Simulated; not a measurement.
Al$_{2}$Cu

The calculation's input:

```
crystal:
  lattice:
    - [-3.0261521189, 3.0261521189, 2.4412820335]
    - [3.0261521189, -3.0261521189, 2.4412820335]
    - [3.0261521189, 3.0261521189, -2.4412820335]
  atoms:
    - { symbol: Al, position: [0.1608001591, 0.6608001591, 0.8174423316] }
    - { symbol: Al, position: [0.6774214641, 0.8599791325, 0.5] }
    - { symbol: Al, position: [0.8391998409, 0.3391998409, 0.1825576684] }
    - { symbol: Al, position: [0.3225785359, 0.1400208675, 0.5] }
    - { symbol: Cu, position: [0.7321569498, 0.7276933314, -0.0401497188] }
    - { symbol: Cu, position: [0.2678430502, 0.2723066686, 0.0401497188] }
basis:
  ecutwfc: 520.0
kpoints:
  mp_grid: { grid: [10, 10, 10] }
hamiltonian:
  xc: pbe
  pseudopotentials: { kind: paw, paw: { folder: soft_1 } }
scf:
  occupations: { method: gaussian, width: 0.15 }
output:
  forces: true
  stress: true
  eigenvalues: true
  write_density: true
  write_potential: true
  elf: true
  volumetric_format: npy
```

Launched as:

```sh
dft run input.yaml --threads 4 --pin off --max-ram 8192MiB --backend cpu --events-out ev --progress --plain --runs-dir out
```

Below, planes, directions and counts refer to the conventional cell (a = 4.88 Å, b = 4.93 Å, c = 4.93 Å, α = 75.79°, β = 60.30°, γ = 60.30°).

Space group P-1; a point of a scan over the structure, not its minimum; not relaxed (largest force 0.8 eV/Å); computed without spin polarisation; PAW files of the earlier set (soft_1).

Computed with an electronic-structure code, DFT PBE, scalar-relativistic, plane waves, PAW.

Core electrons are frozen (PAW), and the valence fields are smoothed inside the atomic spheres.

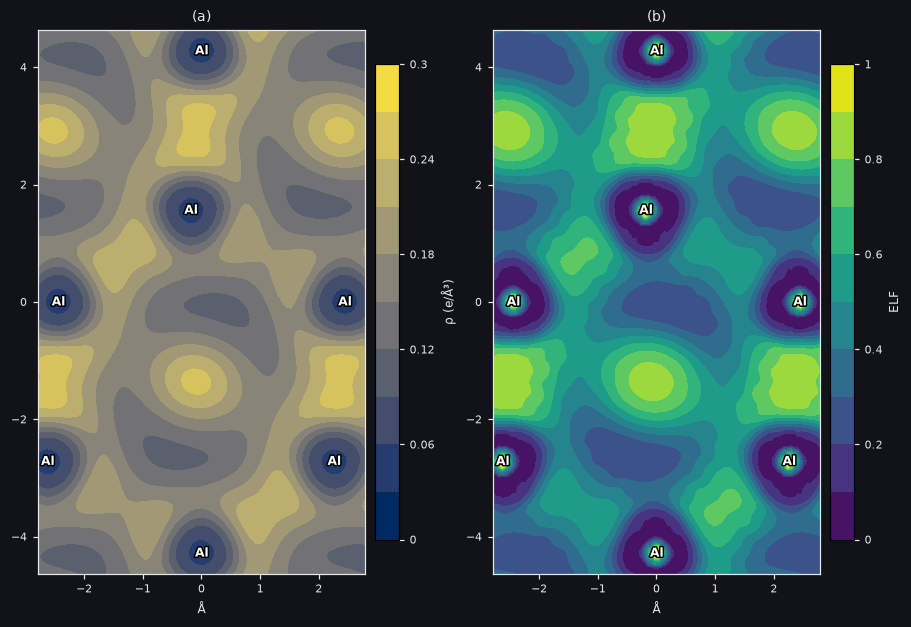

Figure 1. (a) valence electron density; (b) ELF on the (001) plane of the conventional cell.

Q: Describe what can be read from this map.

A: The plane passes through Al nuclei.
Al–Al (2.72 Å): ρ is about 0.25 e/Å³ halfway; the ELF peaks at about 0.85 between the atoms.
Between the atoms the lowest density in this plane is 0.11 e/Å³.

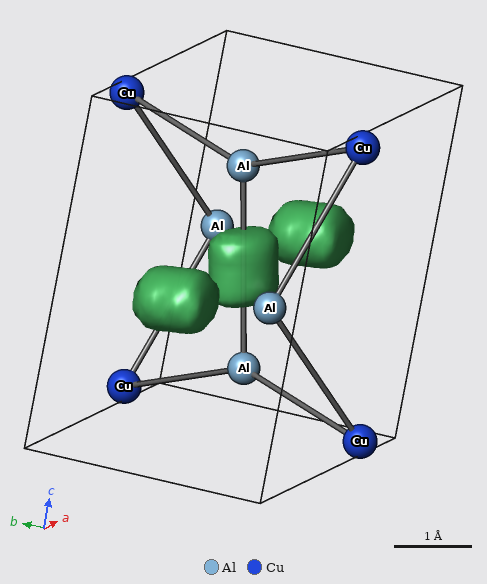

Figure 2. Isosurface of the ELF at 0.75 (green), seen at an oblique angle. Core shells and regions of very low density are left out. Sticks mark near contacts.

Q: Identify the bonds, lone pairs and shells in this picture.

A: The ELF exceeds this value in two regions between bonded Al–Al atoms, counted in one cell of 6 atoms. Regions shared between cells count once.


Cu–Cu (2.47 Å): the ELF is about 0.25 at the midpoint; no shared electron pair shows on this line. Al–Cu (2.48 Å): the ELF peaks at about 0.65 between the atoms.

Q: Does the calculation give a band gap?

A: It has no gap at the Fermi level in this calculation.

The PBE single point behind this (6 atoms in its input) took 27 s of wall time on 4 threads of AMD EPYC 7B13 (Zen 3), with a peak memory of 1.4 GiB. The host was shared, so the time is rough. The program was a development build.
